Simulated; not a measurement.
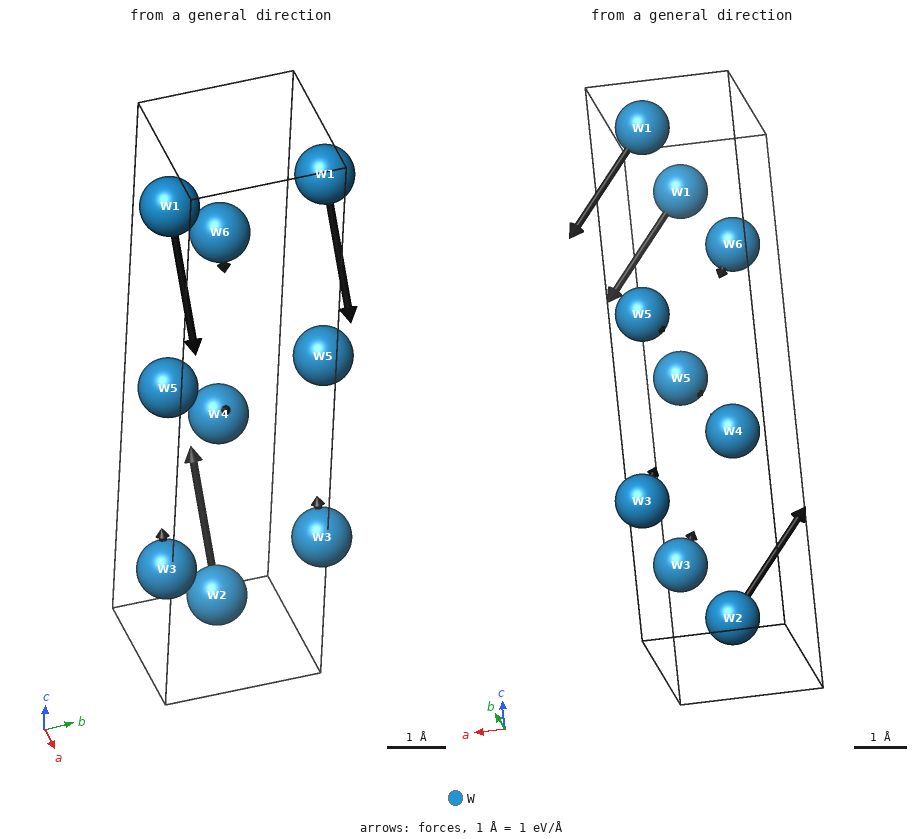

An orthographic spheres-only view of the structure, from two general directions. The edges of the simulation cell are marked. The arrows are the computed forces on the atoms.

System: W. All computed values are from the program, DFT PBEsol, scalar-relativistic, plane waves, PAW. Settings: plane waves up to 420 eV, 16×16×4 k-mesh, Gaussian smearing of 0.15 eV, no spin polarisation.

Judging by the arrows, is the geometry relaxed?

No. The atoms still feel forces of up to about 2.2 eV/Å, far above a usual threshold of 0.01 to 0.03 eV/Å.

Which atom is pushed hardest?

W1 and W2, about 2.2 eV/Å.

The cell started as a structure as deposited in the Crystallography Open Database. The cell was then strained or its atoms displaced on purpose. The program was used for an electronic-structure calculation on it.

Cost: the PBEsol single point behind this (6 atoms in its input) took 32 s of wall time on 2 threads of Arm Neoverse V1, with a peak memory of 1.1 GiB. The host was shared with other jobs. The program was a development build.
